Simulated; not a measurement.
Consider Al$_{15}$BP$_{16}$ (cell with a defect).

```
B Al P
1.0
     5.50734    5.50734   -5.50734
    -5.50734   -5.50734   -5.50734
    -5.50734    5.50734    5.50734
B Al P
1 15 16
Direct
  0.25053 0.00030 0.75056
  0.49389 0.75386 0.75056
  0.75053 0.50031 0.75058
  0.75054 0.00031 0.25058
  0.00407 0.00028 0.99391
  0.25053 0.75384 0.99391
  0.49696 0.49009 0.99700
  0.74034 0.24672 0.99699
  0.00408 0.24365 0.75055
  0.49389 0.00029 0.50410
  0.76073 0.75691 0.50718
  0.00715 0.75692 0.26073
  0.25054 0.50032 0.25058
  0.49697 0.24674 0.24036
  0.00715 0.51048 0.50719
  0.25053 0.24365 0.50409
  0.25052 0.00029 0.96958
  0.49904 0.74506 0.99906
  0.75424 0.50400 0.00579
  0.74680 0.00027 0.50206
  0.00203 0.00029 0.24682
  0.25052 0.75180 0.24682
  0.50576 0.50403 0.25429
  0.75425 0.25553 0.25427
  0.99531 0.24879 0.99906
  0.46954 0.00029 0.75055
  0.74679 0.75179 0.75054
  0.03152 0.78128 0.53153
  0.25052 0.49657 0.50207
  0.49904 0.24880 0.49533
  0.00203 0.49656 0.75055
  0.25052 0.21931 0.75054
```

Theory: DFT PBE, scalar-relativistic, plane waves, PAW.

Q: Predict the valence pseudo-density and electron localisation function between the atoms.

A: B–P (2.09 Å): the density is about 0.72 e/Å³ at the midpoint; the ELF peaks at about 0.95 between the atoms, as expected for localised, covalent bonding.
Al–P (2.41 Å): ρ at the midpoint is about 0.49 e/Å³; the ELF peaks at about 0.95 between the atoms; a shared electron pair.
Al–P (2.44 Å): the density is about 0.48 e/Å³ at the midpoint; the ELF peaks at about 0.95 between the atoms, as expected for localised, covalent bonding.

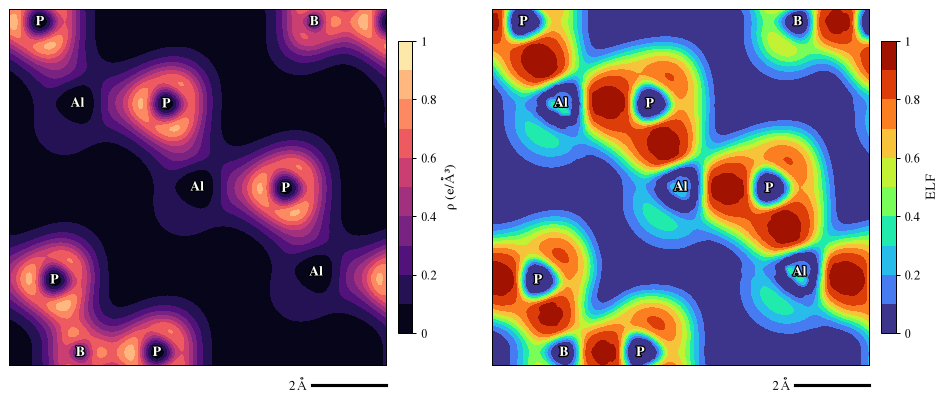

Computed valence pseudo-density and electron localisation function on the (001) plane of the calculation cell, in this order. 

Timing: the PBE relaxation behind this (32 atoms in its input) took 17 s (wall time) on 4 threads of AMD EPYC 9R45 (Zen 5), with a peak memory of 1.5 GiB. Launch command: `dft run input.yaml --threads 4 --pin off --max-ram 10240MiB --backend cpu --events-out ev --progress --plain --runs-dir out`. The host was shared, so the time is rough. The program was a development build.
